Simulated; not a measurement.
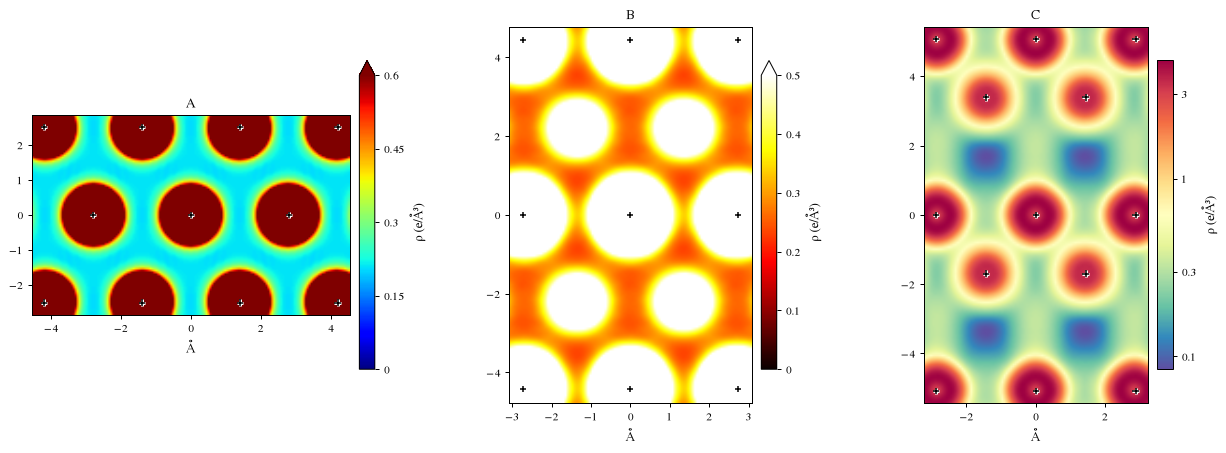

The valence pseudo-density of 3 systems, each on a plane through atoms (crosses mark nuclei in the plane).

The calculation used DFT r2SCAN, scalar-relativistic, plane waves, PAW.

System 1: TaN, the (110) plane of the calculation cell. Space group P-6m2.

System 2: Ti, the (011̄) plane of the conventional cell. Space group I4/mmm; changed on purpose from its base cell (strain -0.025 along x and y, +0.025 along z, atoms carried along); computed pressure about 8 GPa in this cell; computed without spin polarisation.

```
CELL_PARAMETERS angstrom
1.97925 -1.97925 0.00000
1.97925 1.97925 0.00000
0.00000 0.00000 4.16150
ATOMIC_POSITIONS crystal
Ti 0.00000 0.00000 0.00000
Ti 0.50000 0.50000 0.50000
```

System 3: Rh, the (100) plane of the conventional cell. Space group P6₃/mmc; a cell that goes back to a database of computed crystals (as listed there, or changed since), not necessarily the ambient phase; computed pressure about −10 GPa in this cell; computed without spin polarisation.

Q: Which map belongs to which system?

A: Panel A is system 2, Ti: the plane holds Ti. Ti–Ti (2.80 Å): the density is about 0.2 e/Å³ at the midpoint. Panel B is system 3, Rh: the plane holds Rh. Rh–Rh (2.73 Å): ρ is about 0.34 e/Å³ halfway. Panel C is system 1, TaN: the plane holds Ta and N. Ta–N (2.23 Å): ρ is about 0.54 e/Å³ halfway.

Run times: 3 timed runs behind this (r2SCAN single point) took 20 to 36 s of wall time each, on one thread of Intel Xeon Platinum 8259CL (Skylake/Cascade Lake) or Intel Xeon at 2.5 GHz (Skylake/Cascade Lake). Launch command: `dft run input.yaml --threads 1 --pin off --max-ram 2560MiB --backend cpu --events-out ev --progress --plain --runs-dir out`. The hosts were shared with other jobs. The program was a development build.
